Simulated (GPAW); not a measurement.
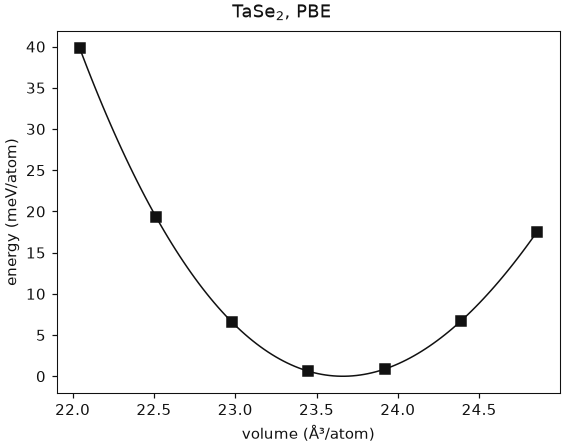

Calculation (GPAW 26.7.0): PAW DFT in plane waves, on a grid or in atomic orbitals, no spin polarisation; energies at scaled volumes of the given cell, shape and fractions fixed, counted from the fit's minimum, third-order Birch-Murnaghan fit. Level: PBE.

k mesh 9×9×9; occupations Fermi–Dirac; smearing width 0.05 eV; potentials GPAW PAW data sets (gpaw data 1.2.1); wave cutoff 600 eV; program settings basis pw.

Cell as given: a = 7.031 Å, b = 7.031 Å, c = 7.031 Å, α = 28.59°, β = 28.59°, γ = 28.59°; 3 atoms.

**Figure.** Energy against volume for TaSe₂, space group R3m (No. 160).

A third-order Birch–Murnaghan fit gives V0 = 23.66 Å³/atom, B0 = 102 GPa and B′ = 4.3. The energy is 39.84 meV/atom at volume 22.04 Å³/atom and 17.55 meV/atom at 24.86 Å³/atom; the lowest computed point is at volume 23.45 Å³/atom (0.61 meV/atom), and no other minimum shows.

Limits of the calculation: shape and atomic fractions are frozen while scaling, which makes layered, chain and framework solids too stiff.

Run time: the PBE equation of state behind this (3 atoms in its input) took 34 min on one thread of Arm Neoverse V1. The host was shared with other jobs.
